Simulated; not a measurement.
# What a change does: geometry relaxation on Al₂O₃

System: Al₂O₃ (Cmc2₁, 10 atoms in the cell).
Method of run A: Kohn-Sham DFT of a periodic cell, r2SCAN, built-in PAW, no spin polarisation.

The structure derives from a Materials Project entry. Text and figures count atoms from 1; the logs count them from 0 in places.

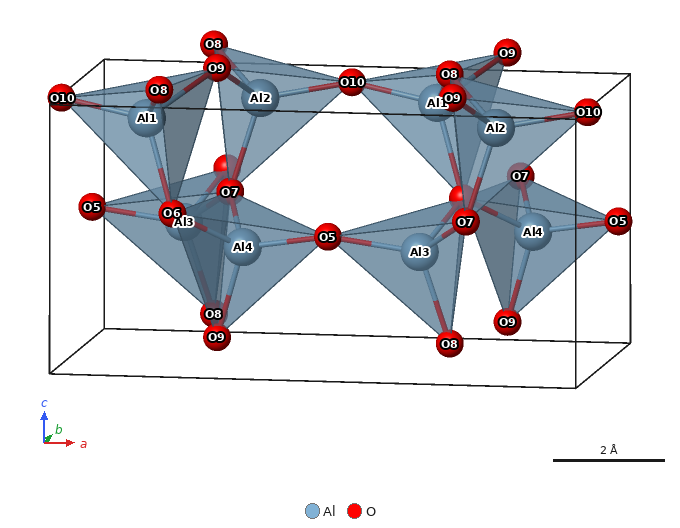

The structure as given in the input (polyhedral view of the cell 2 times as large as that of the calculation, set on its symmetry axes, seen slightly off an axis; polyhedra are completed across the faces of the cell; atoms are numbered from 1 in the order of the input). An atom can appear more than once, as a periodic image.

**Input, run A**
```yaml
crystal:
  lattice:
    - [4.83555843, -2.75216853, 0.0]
    - [4.83555843, 2.75216853, 0.0]
    - [0.0, 0.0, 4.92453293]
  atoms:
    - { symbol: Al, position: [0.00767102, 0.32863678, 0.93177223] }
    - { symbol: Al, position: [0.67136322, 0.99232898, 0.93177223] }
    - { symbol: Al, position: [0.32863678, 0.00767102, 0.43177223] }
    - { symbol: Al, position: [0.99232898, 0.67136322, 0.43177223] }
    - { symbol: O, position: [0.21910179, 0.78089821, 0.4891512] }
    - { symbol: O, position: [0.10106287, 0.34116399, 0.58752217] }
    - { symbol: O, position: [0.65883601, 0.89893713, 0.58752217] }
    - { symbol: O, position: [0.34116399, 0.10106287, 0.08752217] }
    - { symbol: O, position: [0.89893713, 0.65883601, 0.08752217] }
    - { symbol: O, position: [0.78089821, 0.21910179, 0.9891512] }
hamiltonian:
  xc: r2scan
  pseudopotentials: { kind: paw }
kpoints:
  mp_grid: { grid: [6, 6, 6] }
scf:
  occupations: { method: fermi_dirac, width: 0.05 }
output:
  forces: true
  stress: true
  eigenvalues: true
  write_density: true
  write_potential: true
  elf: true
  volumetric_format: npy
relax:
  f_tol: 0.01
  max_steps: 40
  cell: { stress_tol: 0.05 }
```

Launched with:
```bash
dft run input.yaml --threads 4 --pin off --max-ram 11264MiB --backend cpu --events-out ev --progress --plain --runs-dir out
```

Hardware: 4 threads of AMD EPYC (Zen 5), 16 GiB of memory available, shared host.

**Output, shortened to warnings, some set-up lines, iterations and results (run A)**
```
Basis set: ecut = 500 eV, 3315 PW (Γ), exchange–correlation on 180×180×144 points (64 copies of the dense FFT grid, shifted against one another)
Symmetry: 4 space group operations
k-points: 52 of 216 (time reversal used)
Initial density: superposition of atomic densities (neutral atoms: chi_scale 0, normalization atom), corrected by the library's trained network
[...]
SCF iter   1: F=—  HF=-5589.364610 eV  |F-HF|=—  |Δ(HF+E_count)|=         —  Δρ=6.65e-3  dr2=6.12e-2  dr2_τ=6.34e-1  ethr=1.77e-3  ⟨swp⟩=6.7  Hψ=9077  notcnv=0  defer=40
SCF iter   2: F=—  HF=-5589.654990 eV  |F-HF|=—  |Δ(HF+E_count)|=   2.90e-1  Δρ=4.14e-3  dr2=1.28e-2  dr2_τ=1.89e-3  ethr=1.27e-4  ⟨swp⟩=3.0  Hψ=4170  notcnv=0  defer=149
SCF iter   3: F=—  HF=-5589.653581 eV  |F-HF|=—  |Δ(HF+E_count)|=   1.41e-3  Δρ=1.23e-3  dr2=1.86e-3  dr2_τ=2.31e-4  ethr=2.66e-5  ⟨swp⟩=3.0  Hψ=2865  notcnv=0  defer=149
SCF iter   4: F=—  HF=-5589.653302 eV  |F-HF|=—  |Δ(HF+E_count)|=   2.78e-4  Δρ=4.58e-4  dr2=2.05e-4  dr2_τ=4.22e-5  ethr=3.87e-6  ⟨swp⟩=2.0  Hψ=2659  notcnv=0  defer=149
SCF iter   5: F=—  HF=-5589.653272 eV  |F-HF|=—  |Δ(HF+E_count)|=   3.07e-5  Δρ=1.16e-4  dr2=2.20e-5  dr2_τ=1.59e-6  ethr=4.26e-7  ⟨swp⟩=2.0  Hψ=2659  notcnv=0  defer=149
[... 19 lines ...]
SCF iter   3: F=—  HF=-5589.653893 eV  |F-HF|=—  |Δ(HF+E_count)|=   1.18e-6  Δρ=7.40e-6  dr2=8.31e-9  dr2_τ=2.97e-8  ethr=5.78e-11  ⟨swp⟩=2.8  Hψ=2769  notcnv=0
SCF iter   4: F=—  HF=-5589.653893 eV  |F-HF|=—  |Δ(HF+E_count)|=   3.23e-7  Δρ=9.07e-7  dr2=1.87e-10  dr2_τ=4.55e-10  ethr=1.73e-11  ⟨swp⟩=2.7  Hψ=2864  notcnv=0
SCF iter   5: F=-5589.653893 eV  HF=-5589.653893 eV  |F-HF|=6.28e-11  |Δ(HF+E_count)|=   4.82e-9  Δρ=2.74e-7  dr2=6.10e-11  dr2_τ=1.21e-11  ethr=1.00e-12  ⟨swp⟩=7.2  Hψ=8668  …
SCF 4 converged in 5 iterations: F = -5589.653893 eV  dr2 = 6.10e-11
relax step   4: F+E_penalty+E_count = -5589.65389314 eV  Δ(F+E_penalty+E_count) = -9.169e-5 eV  max|allowed force component| = 2.391e-3 eV/Å  Δτ_max = 0.0000 Å  P = -0.001 …
basis re-selected at this cell: Δ(F+E_penalty+E_count) = -9.169e-5 eV, ΔP = -0.001 GPa vs the last step (what re-selecting the basis moved, of the pressure what is left beyond the Pulay correction that the steps carried, after the strain that the cell walked since its last selection, with what the …
SCF converged after 5 iterations
Free energy (F): -5589.653893 eV
Harris-Foulkes:  -5589.653893 eV  (|F-HF|=6.28e-11)
Internal energy: -5589.653893 eV  (E = F + TS)
E sigma→0 (E₀):  -5589.653893 eV
Fermi energy:    4.835861 eV
--- Per-component energies (eV) ---
  E_band       = -210.238502
  E_kinetic    = 1178.788331
  E_local      = -2964.119465  (includes V_loc(G=0)·N_el)
  E_nonlocal   = 322.598519
  E_hartree    = 1108.805411
  E_xc         = -594.820884
  E_vxc        = -771.454344  (∫ρ·V_xc dr)
  E_paw        = -2858.219796  (= ΣΔE_a)
  E_vpaw       = -242.319785  (= ΣTr[D̂ρ^β])
  E_aug_tail   = 0.006099  (compensation charges beyond the density's cutoff)
  E_vtau       = 48.651629  (kinetic-family band-sum trace: ∫τ·v_τ [+ j·A + Jᵃ·Aᵃ] dr)
  E_ewald      = -1782.260030
  E_core_change = -0.432078  (= ΣΔE_core)
  E_smearing   = -0.000000  (= −TS)
  E_closure    = -0.000000  (closes the sum)
  Σ components = -5589.653893   (vs F -5589.653893, Δ=0.00e0)
--- Forces (eV/Å), atoms counted from 1 ---
  atom   1  Al    -0.00208240     0.00189578    -0.00213764
  atom   2  Al     0.00208240     0.00189578    -0.00213764
  atom   3  Al    -0.00208240    -0.00189578    -0.00213764
  atom   4  Al     0.00208240    -0.00189578    -0.00213764
  atom   5  O      0.00000000     0.00239082     0.00074502
  atom   6  O      0.00034407     0.00051902     0.00176780
  atom   7  O     -0.00034407     0.00051902     0.00176780
  atom   8  O      0.00034407    -0.00051902     0.00176780
  atom   9  O     -0.00034407    -0.00051902     0.00176780
  atom  10  O     -0.00000000    -0.00239082     0.00074502
  max |Σ_I F_I| component: 1.07e-5 eV/Å
--- Stress (GPa, compression-positive) ---
        0.004236       0.000000      -0.000000
        0.000000      -0.003011       0.000000
       -0.000000       0.000000      -0.004022
  P = ⅓ Tr σ = -0.0009 GPa (-0.009 kbar)
--- Relaxed structure (3 steps of the walk, 3 accepted, 1 SCFs on fresh bases) ---
[...]
```

The input of run B differs as follows (lines with − go, lines with + come):
```diff
-  xc: r2scan
+  xc: lda
-  write_density: true
-  write_potential: true
-  elf: true
-  volumetric_format: npy
```

Predict how the results change.

The total energies belong to different methods, so their difference says nothing on which is more stable or more accurate. The gap on the mesh goes from 4.97 to 4.28 eV. The volume per atom goes from 13.13 to 12.88 Å³. The functional changes from r2SCAN to LDA. The SCF takes 48 iterations over all geometry steps against 21. The default cutoff goes from 500 to 420 eV with the change.

**Output, shortened to warnings, some set-up lines, iterations and results (run B)**
```
Basis set: ecut = 420 eV, 2557 PW (Γ)
Symmetry: 4 space group operations
k-points: 52 of 216 (time reversal used)
Initial density: superposition of atomic densities (neutral atoms: chi_scale 0, normalization atom), corrected by the library's trained network
[...]
SCF iter   1: F=—  HF=-5398.143407 eV  |F-HF|=—  |Δ(HF+E_count)|=         —  Δρ=1.31e-2  dr2=2.18e-1  ethr=1.77e-3  ⟨swp⟩=6.7  Hψ=9160  notcnv=0  defer=42
SCF iter   2: F=—  HF=-5398.080837 eV  |F-HF|=—  |Δ(HF+E_count)|=   6.26e-2  Δρ=3.89e-3  dr2=7.41e-3  ethr=4.55e-4  ⟨swp⟩=2.6  Hψ=3511  notcnv=0  defer=150
SCF iter   3: F=—  HF=-5398.078959 eV  |F-HF|=—  |Δ(HF+E_count)|=   1.88e-3  Δρ=1.65e-3  dr2=2.48e-3  ethr=1.54e-5  ⟨swp⟩=2.2  Hψ=2466  notcnv=0  defer=150
SCF iter   4: F=—  HF=-5398.078725 eV  |F-HF|=—  |Δ(HF+E_count)|=   2.34e-4  Δρ=1.13e-3  dr2=1.36e-3  ethr=5.16e-6  ⟨swp⟩=2.3  Hψ=2304  notcnv=0  defer=150
SCF iter   5: F=—  HF=-5398.078404 eV  |F-HF|=—  |Δ(HF+E_count)|=   3.21e-4  Δρ=2.26e-4  dr2=8.02e-5  ethr=2.82e-6  ⟨swp⟩=2.7  Hψ=2647  notcnv=0  defer=150
[... 54 lines ...]
SCF iter   3: F=—  HF=-5398.095614 eV  |F-HF|=—  |Δ(HF+E_count)|=   1.48e-9  Δρ=2.67e-6  dr2=1.68e-9  ethr=2.18e-11  ⟨swp⟩=2.8  Hψ=2763  notcnv=0
SCF iter   4: F=—  HF=-5398.095614 eV  |F-HF|=—  |Δ(HF+E_count)|=  6.48e-10  Δρ=3.51e-7  dr2=1.52e-10  ethr=3.51e-12  ⟨swp⟩=2.5  Hψ=2802  notcnv=0
SCF iter   5: F=-5398.095614 eV  HF=-5398.095614 eV  |F-HF|=1.27e-11  |Δ(HF+E_count)|=  1.00e-11  Δρ=1.47e-7  dr2=4.42e-11  ethr=1.00e-12  ⟨swp⟩=5.3  Hψ=6171  notcnv=0
SCF 8 converged in 5 iterations: F = -5398.095614 eV  dr2 = 4.42e-11
relax step   8: F+E_penalty+E_count = -5398.09561390 eV  Δ(F+E_penalty+E_count) = +7.445e-4 eV  max|allowed force component| = 1.050e-3 eV/Å  Δτ_max = 0.0000 Å  P = -0.009 …
basis re-selected at this cell: Δ(F+E_penalty+E_count) = +7.445e-4 eV, ΔP = -0.005 GPa vs the last step (what re-selecting the basis moved, of the pressure what is left beyond the Pulay correction that the steps carried, after the strain that the cell walked since its last selection, with what the …
SCF converged after 5 iterations
Free energy (F): -5398.095614 eV
Harris-Foulkes:  -5398.095614 eV  (|F-HF|=1.27e-11)
Internal energy: -5398.095614 eV  (E = F + TS)
E sigma→0 (E₀):  -5398.095614 eV
Fermi energy:    4.706029 eV
--- Per-component energies (eV) ---
  E_band       = -184.975453
  E_kinetic    = 1165.369959
  E_local      = -2938.911328  (includes V_loc(G=0)·N_el)
  E_nonlocal   = 343.748859
  E_hartree    = 1085.678328
  E_xc         = -597.128990
  E_vxc        = -682.513583  (∫ρ·V_xc dr)
  E_paw        = -2662.808732  (= ΣΔE_a)
  E_vpaw       = -244.041361  (= ΣTr[D̂ρ^β])
  E_aug_tail   = 0.015459  (compensation charges beyond the density's cutoff)
  E_ewald      = -1794.863564
  E_core_change = 0.804395  (= ΣΔE_core)
  E_smearing   = -0.000000  (= −TS)
  E_closure    = 0.000000  (closes the sum)
  Σ components = -5398.095614   (vs F -5398.095614, Δ=0.00e0)
--- Forces (eV/Å), atoms counted from 1 ---
  atom   1  Al    -0.00018839     0.00104966     0.00011174
  atom   2  Al     0.00018839     0.00104966     0.00011174
  atom   3  Al    -0.00018839    -0.00104966     0.00011174
  atom   4  Al     0.00018839    -0.00104966     0.00011174
  atom   5  O      0.00000000     0.00014778     0.00031045
  atom   6  O      0.00025349    -0.00005737    -0.00026191
  atom   7  O     -0.00025349    -0.00005737    -0.00026191
  atom   8  O      0.00025349     0.00005737    -0.00026191
  atom   9  O     -0.00025349     0.00005737    -0.00026191
  atom  10  O      0.00000000    -0.00014778     0.00031045
  max |Σ_I F_I| component: 2.02e-5 eV/Å
--- Stress (GPa, compression-positive) ---
       -0.011729       0.000000       0.000000
        0.000000      -0.012765       0.000000
        0.000000       0.000000      -0.001715
  P = ⅓ Tr σ = -0.0087 GPa (-0.087 kbar)
--- Relaxed structure (6 steps of the walk, 6 accepted, 2 SCFs on fresh bases) ---
  F+E_penalty+E_count = -5398.09561390 eV   max|allowed force component| = 1.050e-3 eV/Å   (the final SCF, on the basis selected at the relaxed cell)
[...]
```

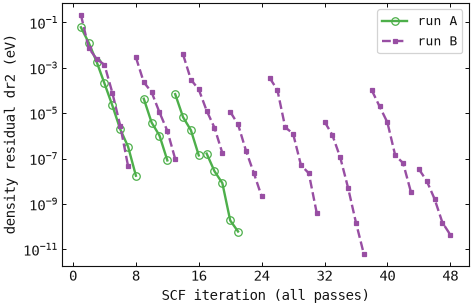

Convergence of the two runs: density residual dr2 against the SCF iteration. A break in a curve parts two SCF passes. Run A takes 21 iterations in all, and run B takes 48.

**The two runs side by side**

```csv
quantity,run A,run B
outcome,converged,converged
free energy per atom (eV),−558.9654,−539.8096
gap on the mesh (eV),4.97,4.28
pressure (GPa),0.00,−0.01
volume per atom (Å³),13.13,12.88
largest force (eV/Å),0.004,0.001
SCF iterations,21,48
irreducible k-points,52,52
wall time (shared host),15 s,15 s
```
